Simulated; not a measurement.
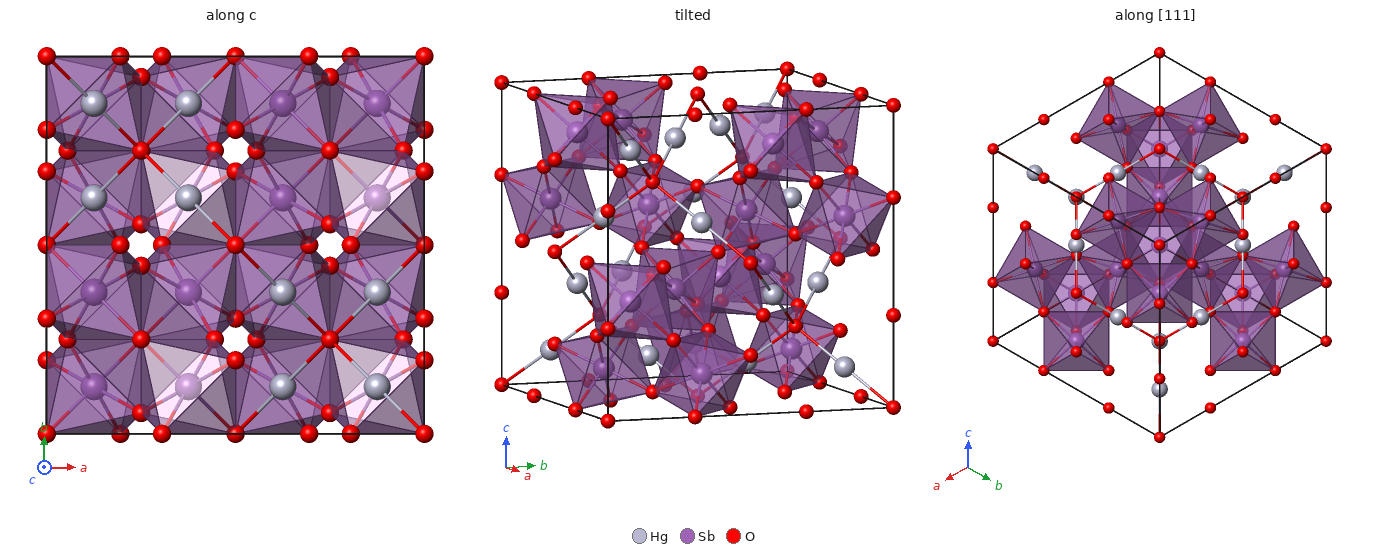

Structure drawing (polyhedral), viewed along the c axis, slightly off an axis and along [111]. Thin lines show the conventional unit cell, with boundary atoms drawn in all their periodic places.

Notes on the structure:

Its composition is Hg$_{2}$Sb$_{2}$O$_{7}$. It belongs to space group Fd-3m (No. 227) and has a face-centred cubic lattice. It has 88 atoms to the cell (16 Hg, 16 Sb, 56 O). The coordination, counted out to bonding distance, is Hg 2, Sb 6 and O 2 to 4 (mean 2.3).

The model was built from a structure listed in the Materials Project. Earlier steps of the study may have refined or changed the cell and positions. It was the input of a calculation with the program.

At this level of theory the cell isn't at rest (compressed, at 7 GPa), so its distances can differ from those at equilibrium, the more so the softer the solid.

The run behind this (22 atoms in its input) needed 69 s of wall time on one thread of Arm Neoverse V1. The host was shared with other jobs. The program was a development build.
